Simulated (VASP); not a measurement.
## A series of single points on Sn

System: Sn (Immm, 1 atom in the cell).
Method: Kohn-Sham DFT of a periodic cell, PBEsol, VASP PAW PBE potentials, recommended, no spin polarisation (VASP 6.6.1).

The 7 runs differ only in the geometry, by an even scaling of the cell at fixed fractional positions. The structure derives from a Materials Project entry.

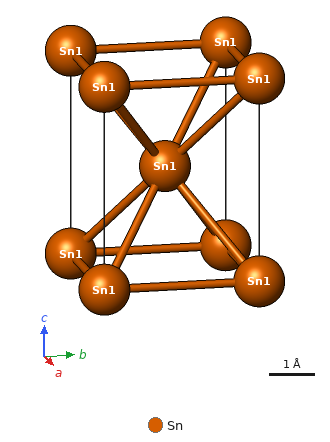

Figure 1. The structure of run 4 (ball-and-stick view of the cell 2 times as large as that of the calculation, set on its symmetry axes, seen slightly off an axis; atoms are numbered from 1 in the order of the input). An atom can appear more than once, as a periodic image.

### INCAR of run 4
```
PREC = Accurate
ENCUT = 520
EDIFF = 1E-7
ISMEAR = -1
SIGMA = 0.05
LREAL = False
LASPH = True
NELM = 80
ALGO = Normal
ISIF = 2
LWAVE = False
LCHARG = False
GGA = PS
NBANDS = 13
```

### KPOINTS of run 4
```
Automatic mesh
0
Gamma
  11 11 11
```

### POSCAR of run 4
```
Sn
1.0
   -1.7265390000      1.7755470000      2.3383420000
    1.7265390000     -1.7755470000      2.3383420000
    1.7265390000      1.7755470000     -2.3383420000
Sn
1
Direct
    0.0000000000      0.0000000000      0.0000000000
```

Command:
```bash
cat potpaw_PBE.64/Sn_d/POTCAR > POTCAR
mpirun -np 1 vasp_std > vasp.out
```

Run 2 differs from it as follows:
```diff
-   -1.7265390000      1.7755470000      2.3383420000
-    1.7265390000     -1.7755470000      2.3383420000
-    1.7265390000      1.7755470000     -2.3383420000
+   -1.7032045314      1.7515501800      2.3067389097
+    1.7032045314     -1.7515501800      2.3067389097
+    1.7032045314      1.7515501800     -2.3067389097
```

### Results, with one run withheld

| run | volume per atom (Å³) | free energy per atom, from the lowest run given (meV) | pressure (GPa) |
| --- | --- | --- | --- |
| 1 | 26.953 | 0.00 | −0.86 |
| 2 | 27.526 | ? | ? |
| 3 | 28.100 | 12.98 | −2.85 |
| 4 | 28.673 | 24.41 | −3.67 |
| 5 | 29.247 | 38.61 | −4.40 |
| 6 | 29.820 | 55.27 | −5.04 |
| 7 | 30.394 | 74.09 | −5.61 |

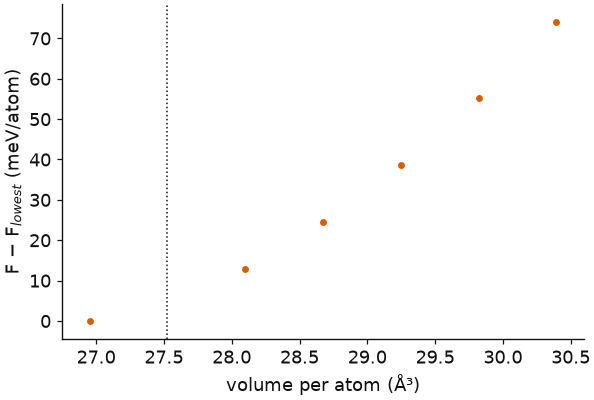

Figure 2. Free energy per atom of the runs given; the dotted line marks run 2.

Fit the runs given and predict run 2.

A cubic polynomial in V^(−2/3) (the Birch–Murnaghan form), fitted to the 6 runs given, misses them by at most 0.01 meV per atom. With x = V^(−2/3) − 0.10637 Å⁻², it reads F = 27.913 − 9638.9 x + 7.8754e+05 x² + 3.0355e+06 x³ (meV per atom). At run 2 it gives 4.70 meV per atom, and the run itself gives 4.71. The slope of the fit gives a pressure −dF/dV of −1.83 GPa there, and the run prints −1.92 GPa. The two needn't agree exactly: the fit is approximate, and the printed stress carries an error of its own. The fit has no minimum inside this range.

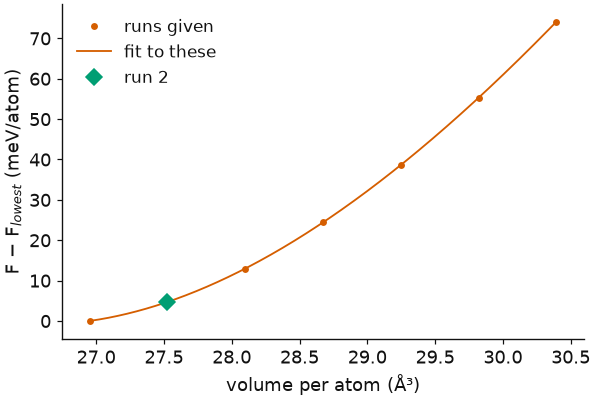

Figure 3. The fit and the withheld run.

### OSZICAR and lines of OUTCAR (run 2)
```
N       E                     dE             d eps       ncg     rms          rms(c)
DAV:   1     0.797968613140E+02    0.79797E+02   -0.72357E+03  5779   0.161E+03
DAV:   2     0.142303094794E+01   -0.78374E+02   -0.75771E+02  5941   0.337E+02
DAV:   3    -0.413175769870E+01   -0.55548E+01   -0.55337E+01  6656   0.728E+01
DAV:   4    -0.424785455098E+01   -0.11610E+00   -0.11607E+00  6824   0.113E+01
DAV:   5    -0.425184708912E+01   -0.39925E-02   -0.39924E-02  7354   0.204E+00    0.130E+00
DAV:   6    -0.423724571647E+01    0.14601E-01   -0.15600E-02  7199   0.219E+00    0.695E-01
DAV:   7    -0.423287751714E+01    0.43682E-02   -0.86787E-03  7296   0.154E+00    0.111E-01
DAV:   8    -0.423261486830E+01    0.26265E-03   -0.70477E-04  6926   0.458E-01    0.193E-02
DAV:   9    -0.423261475406E+01    0.11425E-06   -0.13386E-05  7885   0.455E-02    0.119E-02
DAV:  10    -0.423261505778E+01   -0.30372E-06   -0.10994E-06  7181   0.107E-02    0.787E-04
DAV:  11    -0.423261510386E+01   -0.46080E-07   -0.37008E-08  5078   0.301E-03
   1 F= -.42326151E+01 E0= -.42307521E+01  d E =-.372610E-02
[... from OUTCAR:]
  free energy    TOTEN  =        -4.23261510 eV
  energy without entropy =       -4.22888900  energy(sigma->0) =       -4.23075205
 E-fermi :   7.8151     XC(G=0): -10.4417     alpha+bet :-13.1301
  free  energy   TOTEN  =        -4.2326151039 eV
  energy  without entropy=       -4.2288890015  energy(sigma->0) =       -4.23075205
```

Wall-clock times: PBEsol single point, 55 s; PBEsol equation of state (5 runs), 55 to 62 s each. They ran on one MPI rank of Intel Xeon Platinum 8259CL (Skylake/Cascade Lake). Each time covers all that its run computed. The hosts were shared with other jobs.
